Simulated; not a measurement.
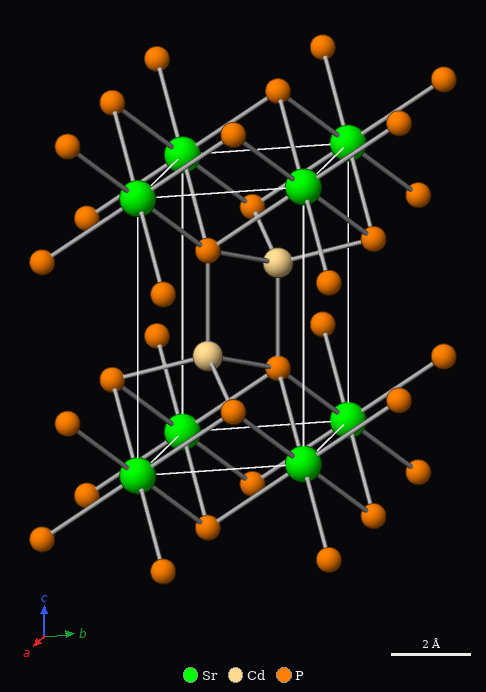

The starting point is solid SrCd$_{2}$P$_{2}$ (built on the database structure type) at its r2SCAN-relaxed geometry. A ball-and-stick model of the cell of the calculation, seen slightly off an axis.

Method: DFT, PBE, plane waves, PAW. (plane-wave cutoff 420 eV; k-point mesh 12 × 12 × 4; occupations fermi dirac; smearing width 0.02 eV; no spin polarisation)

Change: All lengths are scaled by −1.7 % (volume −5.0 %). The atoms were relaxed with r2SCAN under that strain, and this is a single point on that geometry.

Question: What is the effect?

Answer: It costs 17.9 meV per atom. Pressure: 0.9 GPa before, 4.2 GPa after. The principal stresses (compression positive) are 3.8 GPa along c and 4.4 GPa across it. The largest forces, 0.12 eV/Å, act on 2 P atoms of the calculation's cell. The band gap: 0.76 eV before, 0.93 eV after. Some distances before and after: P–Sr 3.126 → 3.062 Å, Cd–P 2.642 → 2.602 Å, Cd–P 2.777 → 2.749 Å. The space group stays P-3m1 (No. 164).

Drawn alike, the variant:

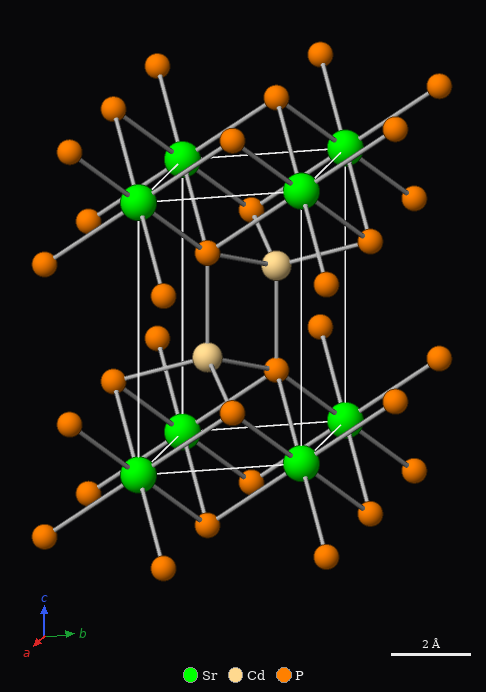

Time and hardware: of two timed runs behind this (PBE single point; inputs of 5 atoms), the shorter took 5.7 s of wall time and the longer 6.9 s, on 4 threads of Arm Neoverse V1. The hosts were shared, so the times are rough. The program was a development build.
